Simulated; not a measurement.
The structure in question:

Space group I4/mmm (No. 139). a = 4.607 Å, b = 4.607 Å, c = 6.388 Å, α = 90.00°, β = 90.00°, γ = 90.00°
| atom | site | symmetry | x | y | z |
| --- | --- | --- | --- | --- | --- |
| Ba | 2a | 4/mmm | 0.0000 | 0.0000 | 0.0000 |
| S | 2b | 4/mmm | 0.0000 | 0.0000 | 0.5000 |

Q: Give a crystallographic description of this input.

A: It has the composition BaS. The symmetry is that of I4/mmm (No. 139), on a body-centred tetragonal lattice. Atoms per cell: 4 (2 Ba, 2 S). The Ba atoms are each bonded to six S in an octahedral arrangement at 3.19 to 3.26 Å. S is coordinated by six Ba in an octahedral arrangement at 3.19 to 3.26 Å. The bonds build a three-dimensional framework.

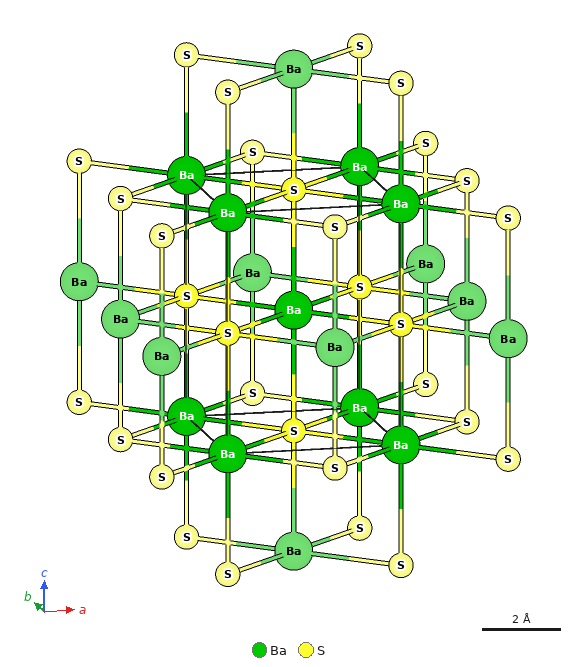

View slightly off an axis, drawn as a ball-and-stick model. The conventional unit cell is drawn as a box. The first bonded neighbours in the surrounding cells are also shown, in fainter colours.

The structure comes from a structure as deposited in the Crystallography Open Database. The cell was then strained or its atoms displaced on purpose. It was the input of a calculation with the program.

Time and hardware: the run behind this (2 atoms in its input) took 8.7 s (wall time) on one thread of Arm Neoverse V1, with a peak memory of 0.47 GiB. Launch command: `dft run input.yaml --threads 1 --pin off --max-ram 3072MiB --backend cpu --events-out ev --progress --plain --runs-dir out`. The host was shared with other jobs. The program was a development build.
